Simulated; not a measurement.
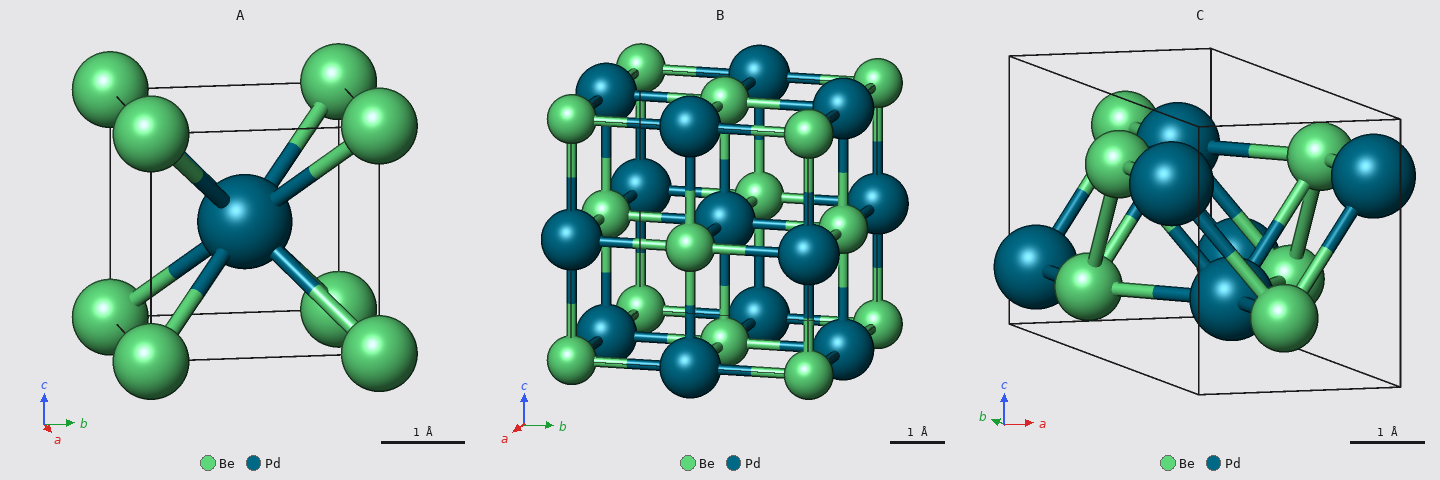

Three structures of BePd, each relaxed to rest (conventional cells in solid outline, small ones repeated, each panel with its own scale). Method: DFT PBE, scalar-relativistic, plane waves, PAW, without spin polarisation.

> Give the type and space group of each panel.

A: caesium chloride (CsCl, B2) type, Pm-3m; B: rock salt (NaCl type), Fm-3m; C: 8 atoms a cell on a base-centred orthorhombic lattice, Cmcm.

> Which of these is lowest in energy, and how far above it do the others lie?

A, then C (+33 meV/atom) and B (+361 meV/atom), energies at zero smearing.

> Collect the results in a table.

| panel | structure | E − E(lowest) (meV/atom) | volume (Å³/atom) | gap (eV) |
| --- | --- | --- | --- | --- |
| A | Pm-3m | 0 | 11.3 | metal |
| C | Cmcm | 33 | 11.4 | metal |
| B | Fm-3m | 361 | 12.4 | metal |

Some of these may be structure types tried for this composition rather than known phases, and the most stable form need not be among them. Gaps are taken on the k-mesh, the band path or extra points of each run.

Timing: 3 timed runs behind this (PBE cell relaxation; inputs of 2 to 4 atoms) took 3.9 s to 1.7 min of wall time each, on one thread of Arm Neoverse V1 or Intel Xeon 6975P-C (Granite Rapids). The hosts were shared with other jobs. The program was a development build.
